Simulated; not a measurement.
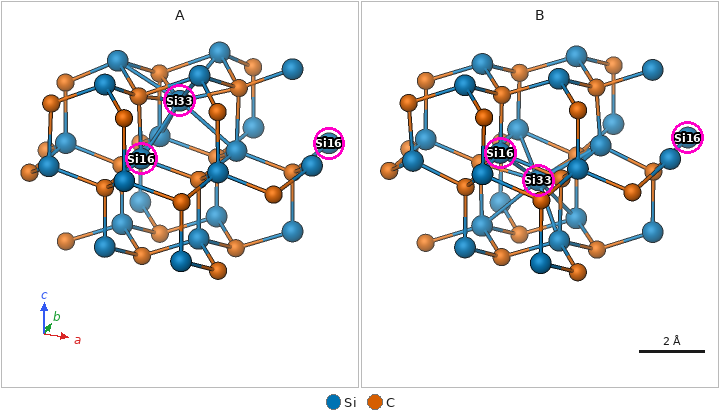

The two relaxed end points of a path for a defect cell of composition Si17C16 (33 atoms in the cell). A ball-and-stick model of the atoms within 4.9 Å of the middle of the path, seen slightly off an axis. The atoms that move most are ringed. Bonds to atoms that aren't drawn are left out.

All numbers below come from DFT PBE, scalar-relativistic, plane waves, PAW.

Settings: plane-wave cutoff 420 eV; k-point mesh 2 × 2 × 2; Gaussian smearing 0.02 eV; 3 movable images; climbing image.

Question: What barrier does the band find between them, and by what path?

Answer: The two ends have the same energy, and the highest point, image 2, lies 0.90 eV above the start. A Si atom travels furthest, 2.54 Å from end to end, along −c, on a path that bends up to 0.56 Å away from the straight line. At the highest image its nearest neighbour (C) is 1.75 Å away, against 1.90 Å at the start, and the surrounding atoms stand up to 0.96 Å off the mean of their end positions. Breaking: 3 Si–Si (2.19–2.29 → 4.03–4.06 Å). Forming: 3 Si–Si (4.38–4.41 → 2.35–2.38 Å). The band converged in 30 iterations. The largest component of the band force went from 12 to 0.047 eV/Å. The climbing image converged on the top of the path. Its curvatures weren't checked.

Energies of the converged images:

```csv
image,path (Å),E (eV)
0,0.00,0.000
1,1.26,0.623
2,2.52,0.899
3,3.36,0.008
4,4.20,0.000
```

The geometry at the top of the path:

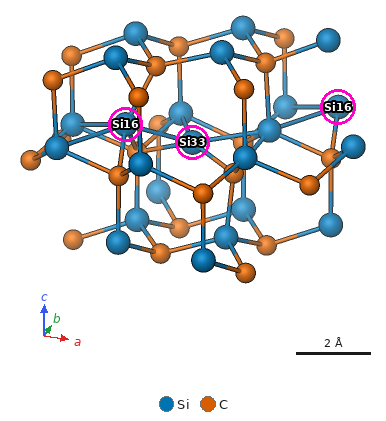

Limits of the set-up: the periodic images lie only 6.2 Å apart, so the values are limited by the cell's size.

Cost: 7.8 min on 4 threads of Arm Neoverse V1 (shared host), peak memory 1.7 GiB.
